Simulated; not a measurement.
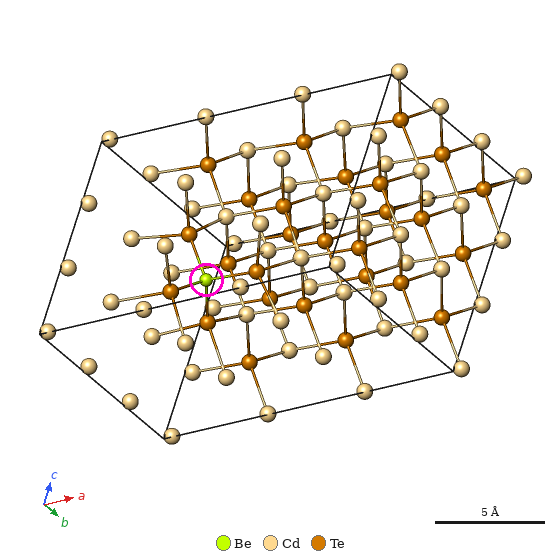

A ball-and-stick rendering, viewed from a general direction. Lines trace the edges of the supercell. The host is CdTe, in a cell of 54 sites, and the cell is neutral. A ring marks the defect's site.

Question: What kind of defect was put in?

Answer: Beryllium on a cadmium site (a substitutional impurity). It is bonded to four Te in a tetrahedral arrangement at about 2.6 Å.

The atoms were relaxed in the host's cell with DFT PBE, scalar-relativistic, plane waves, PAW.

The PBE relaxation behind this (54 atoms in its input) took 4.3 min on 8 threads of Arm Neoverse V2, with a peak memory of 12 GiB. The machine was shared, so the time is rough. The program was a development build.
